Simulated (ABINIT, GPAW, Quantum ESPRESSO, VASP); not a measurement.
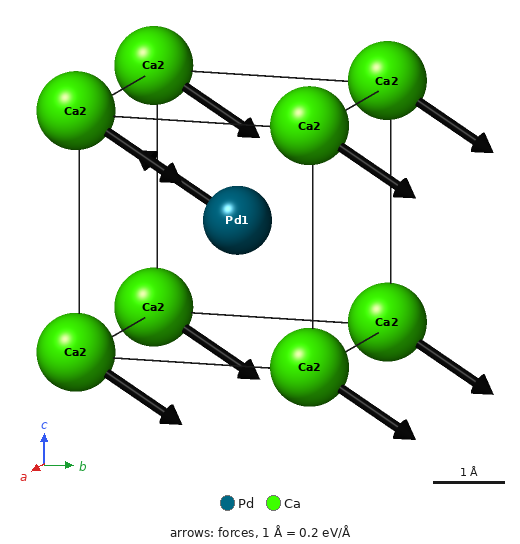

CaPd (2 atoms) with its atoms moved off their places at random, by some hundredths of an ångström. The arrows are the forces from ABINIT (JTH PAW PBE v2.0). The parent cell is a structure listed in the Materials Project. It needn't be the stable form of this composition.

```
Pd Ca
1.0
     3.50569    0.00000    0.00000
     0.00000    3.50569    0.00000
     0.00000    0.00000    3.50569
Pd Ca
1 1
Direct
  0.50538 0.51228 0.50020
  0.00224 0.98638 0.01430
```

The same cell was run in four programs or potential sets. Alike in all runs: functional PBE; k mesh 8 × 8 × 8 on the run's cell of 2 atoms; occupations fermi-dirac, width 0.05 eV; no spin polarisation; no spin-orbit coupling. The table gives the Cartesian components of the force on Pd1; with the net force removed, that on Ca2 is equal and opposite.

| program | Fx on Pd1 (eV/Å) | Fy on Pd1 (eV/Å) | Fz on Pd1 (eV/Å) |
| --- | --- | --- | --- |
| ABINIT (JTH PAW PBE v2.0) | -0.028 | -0.241 | 0.133 |
| Quantum ESPRESSO (SSSP 1.3 efficiency) | ? | ? | ? |
| GPAW (PAW data 1.2.1) | -0.031 | -0.248 | 0.137 |
| VASP (PBE potentials, release 64 Pd, Ca_sv) | -0.030 | -0.244 | 0.134 |

**Estimate the row of Quantum ESPRESSO (SSSP 1.3 efficiency).**

(-0.029, -0.239, 0.132) eV/Å on Pd1. The medians of the other rows are -0.030, -0.244, 0.134 eV/Å.

**How well do the programs agree?**

The size of the force spans 0.274 to 0.285 eV/Å. Against the median force vectors, the rows deviate by 0.003 eV/Å rms as a rule, and GPAW (PAW data 1.2.1) most, by 0.007 eV/Å. With one functional throughout, the spread comes from potentials, basis sets and numerical settings. Deviations count direction as well as size.

Wall time with 2 atoms in the input: PBE single point in Quantum ESPRESSO, 3 min on one thread. The hosts were shared with other jobs. The version of Quantum ESPRESSO was 7.5.
